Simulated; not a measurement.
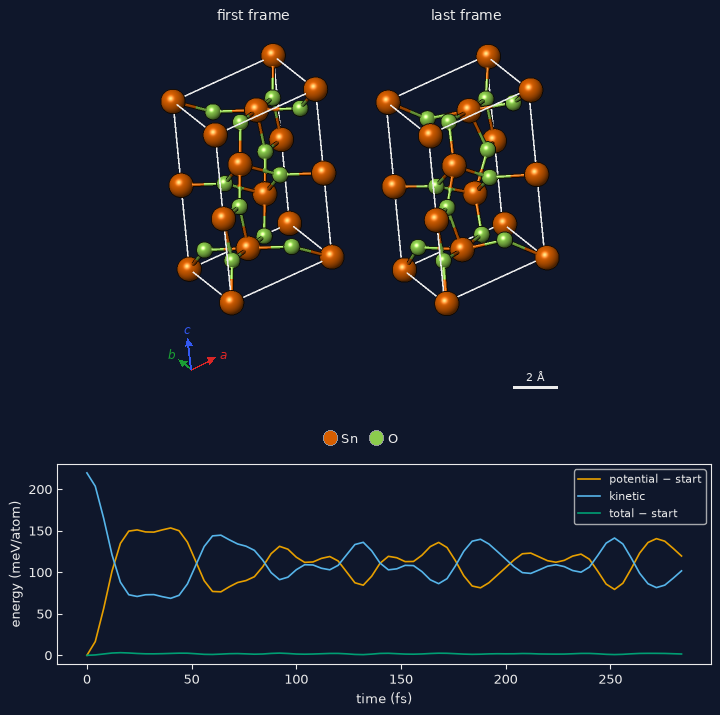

Molecular dynamics of an 18-atom cell of SnO₂ (set up in Pnnm), 284 fs long. The picture is a ball-and-stick view of the simulation cell, seen slightly off an axis. Bonds to atoms that aren't drawn are left out.

The calculation used DFT PBE, scalar-relativistic, plane waves, PAW. Settings: plane-wave cutoff 420 eV; k-point mesh 2 × 2 × 2; Fermi-Dirac smearing 0.155 eV; volume 1.06 times that of the reference crystal; constant energy (NVE); velocities drawn for 1800 K; time step 4 fs.

Check the integration.

The total energy stays between 0 and 3.2 meV per atom of its start. A straight-line fit has a slope that amounts to −0.034 meV per atom over 284 fs (under 0.1 % of the mean kinetic energy), and the ripple about it is 2.1 % of the kinetic energy's fluctuation. With a drift under 2 % and a ripple under 7 %, the integration is accurate. The time step of 4 fs is long for the fastest vibrations here (lightest element oxygen). Over the second half the temperature averages 890 K (spread ±133 K). The potential energy in the second half lies on average 113 meV per atom above the first frame. The mean pressure there is −5.3 GPa.

Cost: 120 s on 4 threads of Intel(R) Xeon(R) 6975P-C (Granite Rapids), on a shared host, peak memory 0.79 GiB.
